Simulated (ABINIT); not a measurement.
Geometry relaxation of NbP (part 2 of 3)

NbP (4 atoms in the cell); Kohn-Sham DFT of a periodic cell, PBEsol, JTH PAW PBE v2.0, no spin polarisation (ABINIT 10.8.3); cutoff 544.23 eV, 7×7×7 k-mesh, fermi-dirac of 0.05 eV. The structure derives from a Materials Project entry.

Geometry of the input (Å; fractional positions):
```
-1.6749  1.6749  5.7401
1.6749  -1.6749  5.7401
1.6749  1.6749  -5.7401
Nb 0.2499  0.7499  0.5000
Nb 0.4999  0.4999  -0.0000
P  0.8327  0.3327  0.5000
P  0.0827  0.0827  0.0000
```

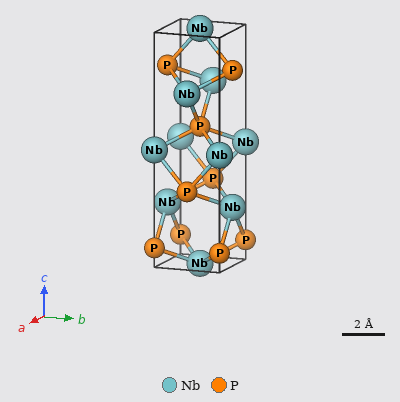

The input geometry (ball-and-stick view of the cell 2 times as large as that of the calculation, set on its symmetry axes, seen slightly off an axis).

What the program printed, continued
```
     iter   Etot(hartree)      deltaE(h)  residm     nres2
 ETOT  1  -128.53778545905    -1.285E+02 7.745E+01 1.015E+01
 ETOT  2  -128.52992414179     7.861E-03 1.282E-01 2.865E+00
 ETOT  3  -128.52863821558     1.286E-03 2.842E-01 1.483E-01
 ETOT  4  -128.52866462543    -2.641E-05 4.964E-01 2.112E-03
 ETOT  5  -128.52866521049    -5.851E-07 2.797E-02 1.178E-04
 ETOT  6  -128.52866519315     1.733E-08 1.498E-01 6.967E-06
 ETOT  7  -128.52866519220     9.574E-10 1.454E-02 2.000E-07
 ETOT  8  -128.52866519215     4.866E-11 5.381E-02 7.008E-08
 ETOT  9  -128.52866519213     1.657E-11 9.687E-03 3.955E-09
 ETOT 10  -128.52866519214    -1.171E-11 2.152E-02 2.270E-11

 At SCF step   10       nres2   =  2.27E-11 < tolvrs=  1.00E-09 =>converged.

 Cartesian components of stress tensor (hartree/bohr^3)
  sigma(1 1)=  8.13897246E-05  sigma(3 2)=  0.00000000E+00
  sigma(2 2)=  8.13897246E-05  sigma(3 1)=  0.00000000E+00
  sigma(3 3)=  1.08438849E-04  sigma(2 1)=  0.00000000E+00

--- !ResultsGS
iteration_state: {dtset: 1, itime: 2, icycle: 1, }
comment   : Summary of ground state results
lattice_vectors:
- [ -3.1455418,   3.1455418,  10.7773975, ]
- [  3.1455418,  -3.1455418,  10.7773975, ]
- [  3.1455418,   3.1455418, -10.7773975, ]
lattice_lengths: [  11.65938,   11.65938,   11.65938, ]
lattice_angles: [148.697, 148.697,  44.858, ] # degrees, (23, 13, 12)
lattice_volume:   4.2654496E+02
convergence: {deltae: -1.171E-11, res2:  2.270E-11, residm:  2.152E-02, diffor: null, }
etotal    :  -1.28528665E+02
entropy   :   0.00000000E+00
fermie    :   4.72087908E-01
cartesian_stress_tensor: # hartree/bohr^3
- [  8.13897246E-05,   0.00000000E+00,   0.00000000E+00, ]
- [  0.00000000E+00,   8.13897246E-05,   0.00000000E+00, ]
- [  0.00000000E+00,   0.00000000E+00,   1.08438849E-04, ]
pressure_GPa:  -2.6598E+00
xred      :
- [  2.4990E-01,   7.4990E-01,   5.0000E-01, Nb]
- [  4.9990E-01,   4.9990E-01,  -1.7608E-17, Nb]
- [  8.3273E-01,   3.3273E-01,   5.0000E-01,  P]
- [  8.2726E-02,   8.2726E-02,  -2.9571E-18,  P]
cartesian_forces: # hartree/bohr
- [  1.38142827E-19,   1.11037773E-19,   5.42305130E-04, ]
- [  1.38142827E-19,   1.11037773E-19,   5.42305130E-04, ]
- [ -6.92070286E-20,   1.21081343E-20,  -5.42305130E-04, ]
- [ -2.07078625E-19,  -2.34183679E-19,  -5.42305130E-04, ]
force_length_stats: {min:   5.42305130E-04, max:   5.42305130E-04, mean:   5.42305130E-04, }
...

 Integrated electronic density in atomic spheres:
 ------------------------------------------------
 Atom  Sphere_radius  Integrated_density
    1        2.22094         10.15931492
    2        2.22094         10.16404268
    3        1.60765          1.60536150
    4        1.60765          1.59807966

---OUTPUT-----------------------------------------------------------------------

 Cartesian coordinates (xcart) [bohr]
  3.14554179324978E+00  0.00000000000000E+00  5.38660732708028E+00
  1.75969162739354E-16 -2.86741102934927E-16  1.07753060564901E+01
  4.74319587357009E-17  3.14554179324978E+00  7.17183201242724E+00
  7.39895177179722E-19 -1.93429792028460E-17  1.78313328301738E+00
 Reduced coordinates (xred)
  2.49902972756755E-01  7.49902972756755E-01  5.00000000000000E-01
  4.99902972756755E-01  4.99902972756755E-01 -1.76077679898079E-17
  8.32725597243245E-01  3.32725597243245E-01  5.00000000000000E-01
  8.27255972432451E-02  8.27255972432451E-02 -2.95705561210280E-18
 Cartesian forces (fcart) [Ha/bohr]; max,rms= 5.42305E-04 3.13100E-04 (free atoms)
  1.38142826904849E-19  1.11037772592712E-19  5.42305129706172E-04
  1.38142826904849E-19  1.11037772592712E-19  5.42305129706172E-04
 -6.92070286387342E-20  1.21081342976786E-20 -5.42305129706172E-04
 -2.07078625170965E-19 -2.34183679483102E-19 -5.42305129706172E-04
 Gradient of E wrt nuclear positions in reduced coordinates (gred)
 -5.84463792680019E-03 -5.84463792680019E-03  5.84463792680019E-03
 -5.84463792680019E-03 -5.84463792680019E-03  5.84463792680019E-03
  5.84463792680019E-03  5.84463792680019E-03 -5.84463792680019E-03
  5.84463792680019E-03  5.84463792680019E-03 -5.84463792680019E-03
 Scale of Primitive Cell (acell) [bohr]
  1.16593808725650E+01  1.16593808725650E+01  1.16593808725650E+01
 Real space primitive translations (rprimd) [bohr]
 -3.14554179324978E+00  3.14554179324978E+00  1.07773974588197E+01
  3.14554179324978E+00 -3.14554179324978E+00  1.07773974588197E+01
  3.14554179324978E+00  3.14554179324978E+00 -1.07773974588197E+01
 Unitary Cell Volume (ucvol) [Bohr^3]=  4.26544955744099E+02
 Angles (23,13,12)= [degrees]
  1.48696892496780E+02  1.48696892496780E+02  4.48576567165202E+01
 Lengths [Bohr]
  1.16593808725650E+01  1.16593808725650E+01  1.16593808725650E+01
 Stress tensor in cartesian coordinates (strten) [Ha/bohr^3]
  8.13897245662016E-05  0.00000000000000E+00  0.00000000000000E+00
  0.00000000000000E+00  8.13897245661973E-05  0.00000000000000E+00
  0.00000000000000E+00  0.00000000000000E+00  1.08438849350263E-04
 Total energy (etotal) [Ha]= -1.28528665192142E+02

 Difference of energy with previous step (new-old):
           Absolute (Ha)=-1.22814E-03
           Relative     =-9.55546E-06

--- Iteration: ( 3/60) Internal Cycle: (1/1)
--------------------------------------------------------------------------------

---SELF-CONSISTENT-FIELD CONVERGENCE--------------------------------------------

--- !BeginCycle
iteration_state: {dtset: 1, itime: 3, icycle: 1, }
solver: {iscf: 17, nstep: 100, nline: 4, wfoptalg: 10, }
tolerances: {tolvrs: 1.00E-09, }
...

     iter   Etot(hartree)      deltaE(h)  residm     nres2
 ETOT  1  -128.53400959805    -1.285E+02 6.988E-01 5.671E+00
 ETOT  2  -128.52956002549     4.450E-03 1.188E-02 1.508E+00
 ETOT  3  -128.52892299844     6.370E-04 6.851E-03 7.660E-02
 ETOT  4  -128.52893933603    -1.634E-05 1.631E-03 1.202E-03
 ETOT  5  -128.52893963128    -2.952E-07 5.057E-03 6.167E-05
 ETOT  6  -128.52893961782     1.346E-08 1.034E-03 2.959E-06
 ETOT  7  -128.52893961695     8.670E-10 3.710E-03 6.434E-08
 ETOT  8  -128.52893961677     1.776E-10 3.685E-04 3.260E-08
 ETOT  9  -128.52893961674     3.001E-11 2.870E-03 1.459E-09
 ETOT 10  -128.52893961676    -1.509E-11 1.547E-04 5.598E-12

 At SCF step   10       nres2   =  5.60E-12 < tolvrs=  1.00E-09 =>converged.

 Cartesian components of stress tensor (hartree/bohr^3)
  sigma(1 1)= -1.60098638E-05  sigma(3 2)=  0.00000000E+00
  sigma(2 2)= -1.60098638E-05  sigma(3 1)=  0.00000000E+00
  sigma(3 3)=  1.72951837E-05  sigma(2 1)=  0.00000000E+00

--- !ResultsGS
iteration_state: {dtset: 1, itime: 3, icycle: 1, }
comment   : Summary of ground state results
lattice_vectors:
- [ -3.1321663,   3.1321663,  10.7165011, ]
- [  3.1321663,  -3.1321663,  10.7165011, ]
- [  3.1321663,   3.1321663, -10.7165011, ]
lattice_lengths: [  11.59588,   11.59588,   11.59588, ]
lattice_angles: [148.658, 148.658,  44.914, ] # degrees, (23, 13, 12)
lattice_volume:   4.2053547E+02
convergence: {deltae: -1.509E-11, res2:  5.598E-12, residm:  1.547E-04, diffor: null, }
etotal    :  -1.28528940E+02
entropy   :   0.00000000E+00
fermie    :   4.80187140E-01
cartesian_stress_tensor: # hartree/bohr^3
- [ -1.60098638E-05,   0.00000000E+00,   0.00000000E+00, ]
- [  0.00000000E+00,  -1.60098638E-05,   0.00000000E+00, ]
- [  0.00000000E+00,   0.00000000E+00,   1.72951837E-05, ]
pressure_GPa:   1.4440E-01
xred      :
- [  2.4995E-01,   7.4995E-01,   5.0000E-01, Nb]
- [  4.9995E-01,   4.9995E-01,  -1.7598E-17, Nb]
- [  8.3268E-01,   3.3268E-01,   5.0000E-01,  P]
- [  8.2682E-02,   8.2682E-02,  -3.0676E-18,  P]
cartesian_forces: # hartree/bohr
- [  7.69136497E-20,  -2.69662160E-19,   6.18423348E-04, ]
- [  2.93754084E-19,   1.64018709E-19,   6.18423348E-04, ]
- [ -1.85333867E-19,   5.28217256E-20,  -6.18423348E-04, ]
- [ -1.85333867E-19,   5.28217256E-20,  -6.18423348E-04, ]
force_length_stats: {min:   6.18423348E-04, max:   6.18423348E-04, mean:   6.18423348E-04, }
...

 Integrated electronic density in atomic spheres:
 ------------------------------------------------
 Atom  Sphere_radius  Integrated_density
    1        2.22094         10.17683163
    2        2.22094         10.18093388
    3        1.60765          1.60977990
    4        1.60765          1.61035863

---OUTPUT-----------------------------------------------------------------------

 Cartesian coordinates (xcart) [bohr]
  3.13216630178998E+00 -6.66133814775094E-16  5.35710173775567E+00
  6.00692617361092E-16 -7.10935100209505E-16  1.07153522963030E+01
  4.92263657514981E-16  3.13216630178998E+00  7.13037770475692E+00
  7.61952511645620E-17 -9.54114682811362E-17  1.77212714620956E+00
 Reduced coordinates (xred)
  2.49946399446091E-01  7.49946399446091E-01  5.00000000000000E-01
  4.99946399446091E-01  4.99946399446091E-01 -1.75984402209760E-17
  8.32682170553909E-01  3.32682170553909E-01  5.00000000000000E-01
  8.26821705539089E-02  8.26821705539089E-02 -3.06756015885755E-18
 Cartesian forces (fcart) [Ha/bohr]; max,rms= 6.18423E-04 3.57047E-04 (free atoms)
  7.69136496641864E-20 -2.69662160122026E-19  6.18423348260446E-04
  2.93754084161287E-19  1.64018708872176E-19  6.18423348260446E-04
 -1.85333866912737E-19  5.28217256249253E-20 -6.18423348260446E-04
 -1.85333866912737E-19  5.28217256249253E-20 -6.18423348260446E-04
 Gradient of E wrt nuclear positions in reduced coordinates (gred)
 -6.62733450247052E-03 -6.62733450247052E-03  6.62733450247052E-03
 -6.62733450247052E-03 -6.62733450247052E-03  6.62733450247052E-03
  6.62733450247052E-03  6.62733450247052E-03 -6.62733450247052E-03
  6.62733450247052E-03  6.62733450247052E-03 -6.62733450247052E-03
 Scale of Primitive Cell (acell) [bohr]
  1.15958754596981E+01  1.15958754596981E+01  1.15958754596981E+01
 Real space primitive translations (rprimd) [bohr]
 -3.13216630178998E+00  3.13216630178998E+00  1.07165011170947E+01
  3.13216630178998E+00 -3.13216630178998E+00  1.07165011170947E+01
  3.13216630178998E+00  3.13216630178998E+00 -1.07165011170947E+01
 Unitary Cell Volume (ucvol) [Bohr^3]=  4.20535468336394E+02
 Angles (23,13,12)= [degrees]
  1.48658329841571E+02  1.48658329841571E+02  4.49144710339890E+01
 Lengths [Bohr]
  1.15958754596981E+01  1.15958754596981E+01  1.15958754596981E+01
 Stress tensor in cartesian coordinates (strten) [Ha/bohr^3]
 -1.60098638322210E-05  0.00000000000000E+00  0.00000000000000E+00
  0.00000000000000E+00 -1.60098638322210E-05  0.00000000000000E+00
  0.00000000000000E+00  0.00000000000000E+00  1.72951836500002E-05
 Total energy (etotal) [Ha]= -1.28528939616758E+02

 Difference of energy with previous step (new-old):
           Absolute (Ha)=-2.74425E-04
           Relative     =-2.13512E-06

--- Iteration: ( 4/60) Internal Cycle: (1/1)
--------------------------------------------------------------------------------

---SELF-CONSISTENT-FIELD CONVERGENCE--------------------------------------------

--- !BeginCycle
iteration_state: {dtset: 1, itime: 4, icycle: 1, }
solver: {iscf: 17, nstep: 100, nline: 4, wfoptalg: 10, }
tolerances: {tolvrs: 1.00E-09, }
...

     iter   Etot(hartree)      deltaE(h)  residm     nres2
 ETOT  1  -128.52895583915    -1.285E+02 2.986E-01 8.372E-03
 ETOT  2  -128.52894991979     5.919E-06 3.719E-05 6.277E-04
 ETOT  3  -128.52894961965     3.001E-07 3.889E-05 3.272E-05
 ETOT  4  -128.52894958639     3.326E-08 9.934E-06 3.342E-06
 ETOT  5  -128.52894957363     1.275E-08 2.532E-05 1.187E-07
 ETOT  6  -128.52894957062     3.014E-09 6.196E-06 1.543E-08
 ETOT  7  -128.52894956922     1.401E-09 1.624E-05 5.302E-10

 At SCF step    7       nres2   =  5.30E-10 < tolvrs=  1.00E-09 =>converged.

 Cartesian components of stress tensor (hartree/bohr^3)
  sigma(1 1)= -1.11098538E-05  sigma(3 2)=  0.00000000E+00
  sigma(2 2)= -1.11098538E-05  sigma(3 1)=  0.00000000E+00
  sigma(3 3)=  1.59063126E-05  sigma(2 1)=  0.00000000E+00

--- !ResultsGS
iteration_state: {dtset: 1, itime: 4, icycle: 1, }
comment   : Summary of ground state results
lattice_vectors:
- [ -3.1334744,   3.1334744,  10.7107507, ]
- [  3.1334744,  -3.1334744,  10.7107507, ]
- [  3.1334744,   3.1334744, -10.7107507, ]
lattice_lengths: [  11.59127,   11.59127,   11.59127, ]
lattice_angles: [148.632, 148.632,  44.953, ] # degrees, (23, 13, 12)
lattice_volume:   4.2066096E+02
convergence: {deltae:  1.401E-09, res2:  5.302E-10, residm:  1.624E-05, diffor: null, }
etotal    :  -1.28528950E+02
entropy   :   0.00000000E+00
fermie    :   4.80004133E-01
cartesian_stress_tensor: # hartree/bohr^3
- [ -1.11098538E-05,   0.00000000E+00,   0.00000000E+00, ]
- [  0.00000000E+00,  -1.11098538E-05,   0.00000000E+00, ]
- [  0.00000000E+00,   0.00000000E+00,   1.59063126E-05, ]
pressure_GPa:   6.1915E-02
xred      :
- [  2.4997E-01,   7.4997E-01,   5.0000E-01, Nb]
- [  4.9997E-01,   4.9997E-01,  -1.7520E-17, Nb]
- [  8.3265E-01,   3.3265E-01,   5.0000E-01,  P]
- [  8.2655E-02,   8.2655E-02,  -3.1469E-18,  P]
cartesian_forces: # hartree/bohr
- [ -3.54403383E-19,  -3.54403383E-19,   6.00650022E-04, ]
- [ -3.54403383E-19,  -3.54403383E-19,   6.00650022E-04, ]
- [  2.75965504E-19,   2.75965504E-19,  -6.00650022E-04, ]
- [  4.32841261E-19,   4.32841261E-19,  -6.00650022E-04, ]
force_length_stats: {min:   6.00650022E-04, max:   6.00650022E-04, mean:   6.00650022E-04, }
...

 Integrated electronic density in atomic spheres:
 ------------------------------------------------
 Atom  Sphere_radius  Integrated_density
    1        2.22094         10.17549987
    2        2.22094         10.18081407
    3        1.60765          1.60841698
    4        1.60765          1.60876697

---OUTPUT-----------------------------------------------------------------------
```

Timing: a run of the PBEsol cell relaxation behind this (4 atoms in its input) took 20 min of wall time on one thread of AMD EPYC 7R43 (Zen 3). Command: `abinit run.abi > log 2>&1`. The host was shared with other jobs.
